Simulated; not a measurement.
**LiB: density, localisation and related maps**

The calculation's input:

```
crystal:
  lattice:
    - [3.9827922512, 0.0, 0.0]
    - [-1.9913961256, 3.4491992675, 0.0]
    - [0.0, 0.0, 3.0746052301]
  atoms:
    - { symbol: B, position: [0.0, 0.0, 0.75] }
    - { symbol: B, position: [0.0, 0.0, 0.25] }
    - { symbol: Li, position: [0.6666666667, 0.3333333333, 0.75] }
    - { symbol: Li, position: [0.3333333333, 0.6666666667, 0.25] }
hamiltonian:
  xc: pbe
  pseudopotentials: { kind: paw }
kpoints:
  mp_grid: { grid: [8, 8, 9] }
scf:
  occupations: { method: fermi_dirac, width: 0.05 }
output:
  forces: true
  stress: true
  eigenvalues: true
  write_density: true
  write_potential: true
  elf: true
  volumetric_format: npy
```

Run with:

```sh
dft run input.yaml --threads 2 --pin off --max-ram 5120MiB --backend cpu --events-out ev --progress --plain --runs-dir out
```

Below, planes, directions and counts refer to the conventional cell (a = 3.98 Å, b = 3.98 Å, c = 3.07 Å, α = 90.00°, β = 90.00°, γ = 120.00°).

Space group P6₃/mmc; a cell that goes back to a database of computed crystals (as listed there, or changed since), not necessarily the ambient phase; computed pressure about 3 GPa in this cell.

Theory: Kohn-Sham DFT of a periodic cell, PBE, built-in PAW.

In a PAW calculation such maps are meaningful between the atoms, not at the nuclei.

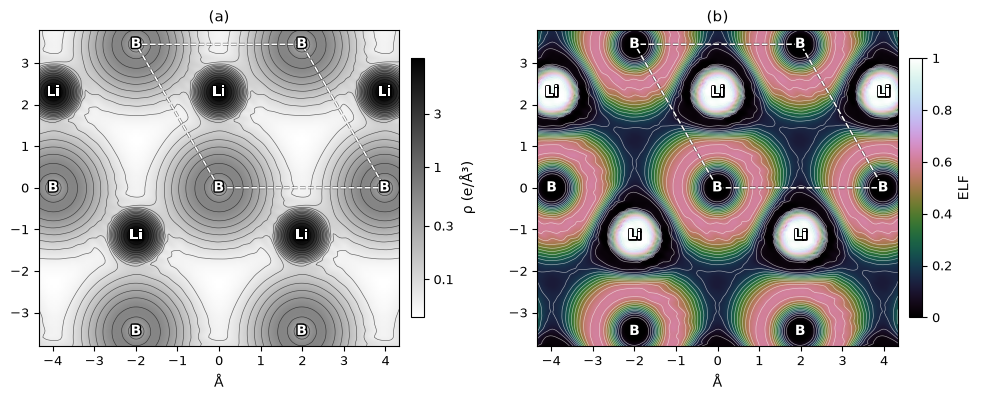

Figure 1. (a) valence charge density (pseudo); (b) ELF on the (001) plane of the conventional cell.

**Read the bonding off the picture.**

The plane passes through B and Li nuclei.
Li–B (2.30 Å): ρ at the midpoint is about 0.19 e/Å³; the ELF peaks at about 0.60 in the valence shell of B, 1.0 Å from its nucleus, and is about 0.50 at the midpoint.
Between the atoms the lowest density in this plane is 0.05 e/Å³.
The features right at Li lie inside the PAW spheres, where the map follows smoothed inner orbitals and isn't to be read closely.

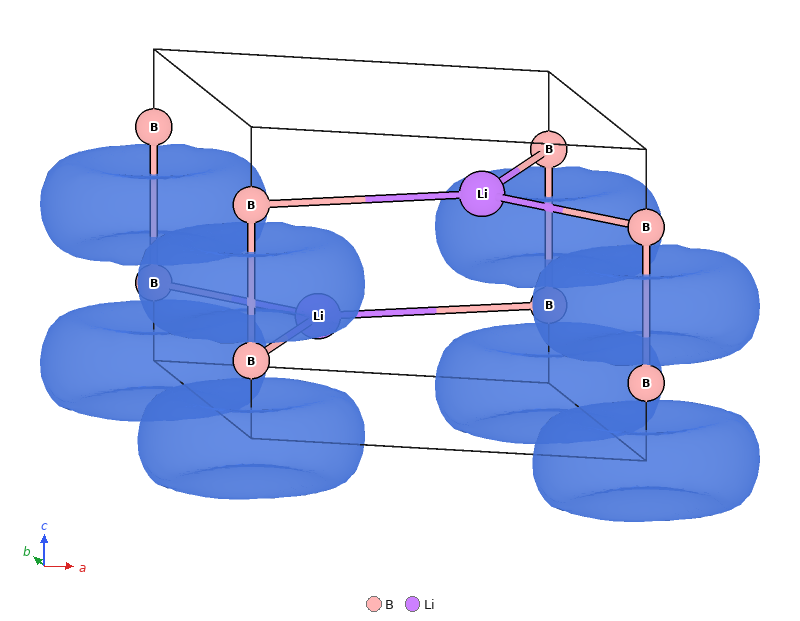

Figure 2. Isosurface of the electron localisation function at 0.7 (blue), seen slightly off an axis. Core shells and regions of very low density are left out. Sticks mark near contacts.

**Identify the bonds, lone pairs and shells in this picture.**

At this value the surface marks out two regions between bonded B–B atoms, counted in one cell of 4 atoms. Any copies at cell faces, edges or corners count once.


B–B (1.54 Å): the ELF peaks at about 0.90 between the atoms.

**Does the calculation give a band gap?**

It is metallic or semimetallic at this level of theory: no gap opens.

Time and hardware: the PBE single point behind this (4 atoms in its input) took 1.6 s on 2 threads of Intel Xeon at 2.7 GHz, with a peak memory of 0.34 GiB. The host was shared, and the program was a development build.
